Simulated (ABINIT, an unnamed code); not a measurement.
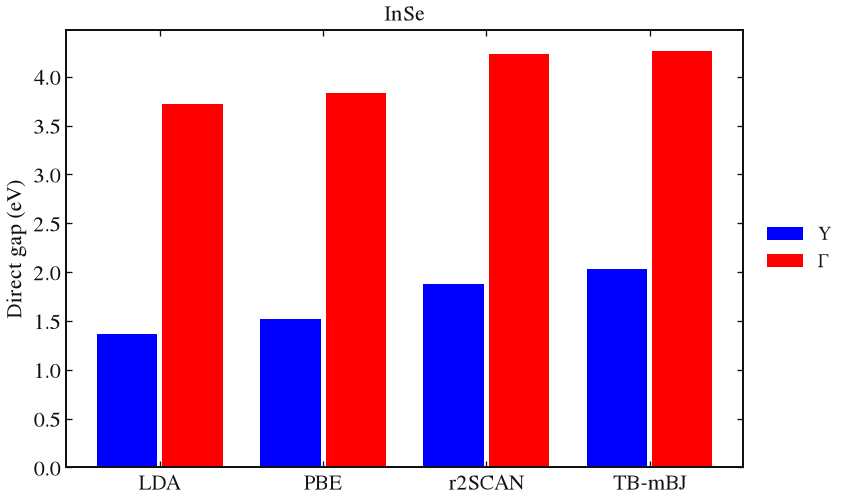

Direct gap at each named k point, by several methods on one cell of InSe, space group C2/m, 4 atoms in the primitive cell; a = 6.18 Å, b = 6.18 Å, c = 5.07 Å, α = 108.68°, β = 108.68°, γ = 38.85°. All runs are without spin-orbit coupling and carry no moments. In reduced coordinates of the cell that was run, Y is (0, 0, −0.5). The smallest gap is indirect or lies off these points.

| method | program | Y (eV) | Γ (eV) |
| --- | --- | --- | --- |
| LDA | unnamed-code LAPW | 1.37 | 3.72 |
| PBE | unnamed code | 1.52 | 3.83 |
| r2SCAN | unnamed-code LAPW | 1.88 | 4.23 |
| TB-mBJ | ABINIT | 2.03 | 4.26 |

### One method is left out: PBE0. Predict its row. It was run as: PBE0, unnamed-code PAW, 6×6×4 k mesh, 420 eV cutoff, Fermi-Dirac smearing of 0.05 eV (unnamed code).

Exact exchange opens the gap over the semilocal values shown, the highest of which is 2.03 eV (TB-mBJ) at Y. PBE0 gives 2.92 eV at Y and 5.50 eV at Γ, which is +1.40 eV from PBE at Y.

### Does PBE0 open these direct gaps by one amount over PBE?

The shifts are +1.40 eV at Y and +1.67 eV at Γ: a spread of 0.27 eV on a mean of 1.53 eV, so one shift describes them only roughly.

### How do the methods rank at Y?

From low to high: LDA 1.37, PBE 1.52, r2SCAN 1.88, TB-mBJ 2.03, PBE0 2.92 eV.

Settings. LDA: all-electron LAPW, 7×7×6 k mesh, Fermi-Dirac smearing of 0.05 eV (unnamed code). PBE: unnamed-code PAW, 7×7×6 k mesh, 420 eV cutoff, Gaussian smearing of 0.011 eV (unnamed code). r2SCAN: all-electron LAPW, 7×7×6 k mesh, Fermi-Dirac smearing of 0.05 eV (unnamed code). TB-mBJ: JTH PAW LDA v2.0, 4×4×4 k mesh, 707 eV cutoff, Fermi-Dirac smearing of 0.05 eV (ABINIT).

These are five of the 7 methods that were run on this cell. The runs come from different programs and meshes, which adds differences of its own. Spin-orbit coupling is left out, which matters for In and Se. The cell comes from a database of computed structures, and whether it is the stable form of this composition wasn't checked. LDA, GGA and most meta-GGA functionals understate gaps. TB-mBJ and PBE0: the PAW data sets were made with another functional. TB-mBJ: the constant c of TB-mBJ comes from the pseudo density here, which moves gaps by up to 0.3 eV between sets of potentials. PBE0: the k mesh is thin for exact exchange. Over all k points computed the smallest gap is 1.00 eV in LDA, 1.14 eV in PBE, 1.51 eV in r2SCAN, 1.69 eV in TB-mBJ and 2.51 eV in PBE0, and a mesh with an odd division can miss a smaller one.

Wall times with 4 atoms in the input: PBE single point in the unnamed code, 19 s on 2 threads; LDA single point in the unnamed code, 33 s on 2 threads; r2SCAN single point in the unnamed code, 38 s on 2 threads; PBE0 band structure in the unnamed code, 2.5 min on one NVIDIA H100 GPU, with 2 threads. They ran on 2 threads of various AMD EPYC, Arm Neoverse and Intel Xeon processors, plus one NVIDIA H100 GPU for one of the runs. The times give a sense of scale, and aren't a controlled comparison. The hosts were shared, so the times are rough. The unnamed code was a development build.
